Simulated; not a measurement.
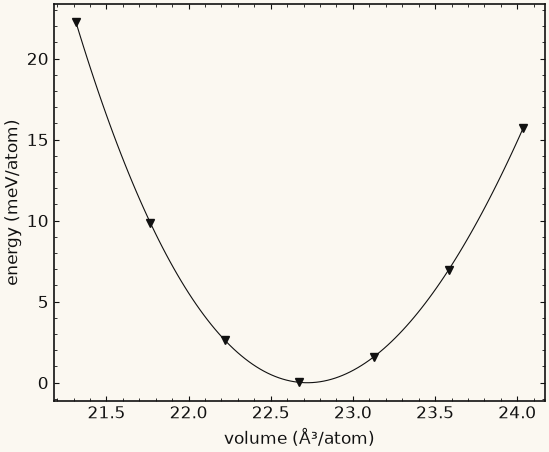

The figure shows the energy against volume.

Calculation: plane-wave DFT, no spin polarisation; energies at scaled volumes of the given cell, shape and fractions fixed, counted from the fit's minimum, third-order Birch-Murnaghan fit. Level: PBE with D3(BJ).

> For which of these solids was it computed?
A. AlAs, F-43m (No. 216)
B. SnO, P4/nmm (No. 129)
C. TePb, Fm-3m (No. 225)

A, AlAs: energy from 0.02 meV/atom to 22.23 meV/atom, V0 22.72 Å³/atom, B0 73.1 GPa. The others give: TePb, energy from −0.03 meV/atom to 20.24 meV/atom, V0 33.83 Å³/atom, B0 41.3 GPa; SnO, energy from 0.04 meV/atom to 32.67 meV/atom, V0 18.07 Å³/atom, B0 88.7 GPa.

For SnO, limits of the calculation: the atomic fractions, and in a volume scan the shape, are frozen while scaling, which makes layered, chain and framework solids too stiff.

For TePb, limits of the calculation: spin-orbit coupling left out, heavy elements.

Time and hardware: 3 timed runs behind this (PBE+D3(BJ) equation of state; inputs of 2 to 4 atoms) took 6.3 to 13 s of wall time each, on 2 threads of Arm Neoverse V2. The hosts were shared, and the program was a development build.
